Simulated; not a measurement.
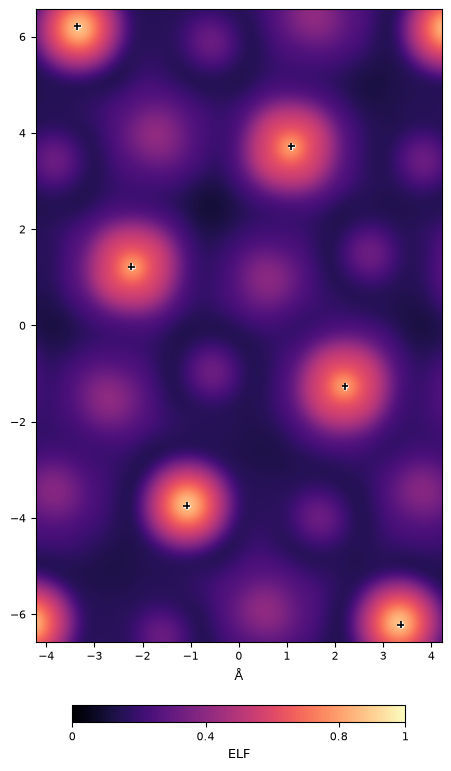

The electron localisation function on a plane through atoms (crosses mark nuclei in the plane).

The calculation used DFT PBE, scalar-relativistic, plane waves, PAW.

Candidates:
A. Bi₂Te₃, a = 11.76 Å, b = 11.76 Å, c = 12.69 Å, α = 62.38°, β = 62.38°, γ = 60.00°. Space group R-3m; a cell that goes back to a database of computed crystals (as listed there, or changed since), not necessarily the ambient phase.
B. CoO, a = 3.17 Å, b = 3.17 Å, c = 5.29 Å, α = 90.00°, β = 90.00°, γ = 120.00°. Space group P6₃mc; a cell that goes back to a database of computed crystals (as listed there, or changed since), not necessarily the ambient phase; spin-polarised.
C. AgAu, a = 7.74 Å, b = 7.75 Å, c = 7.76 Å, α = 107.09°, β = 114.57°, γ = 106.50°. Space group P1; a generated structure, not necessarily the stable one.

Which system is this?

Answer. Candidate C: AgAu on the (011) plane of the conventional cell, which holds Ag and Au.

Time and hardware: 3 timed runs behind this (inputs of 4 to 35 atoms) took 20 s to 2.8 min of wall time each, on 1 to 4 threads of Intel Xeon 6975P-C (Granite Rapids) or Intel Xeon Platinum 8488C (Sapphire Rapids). The hosts were shared with other jobs. The program was a development build.
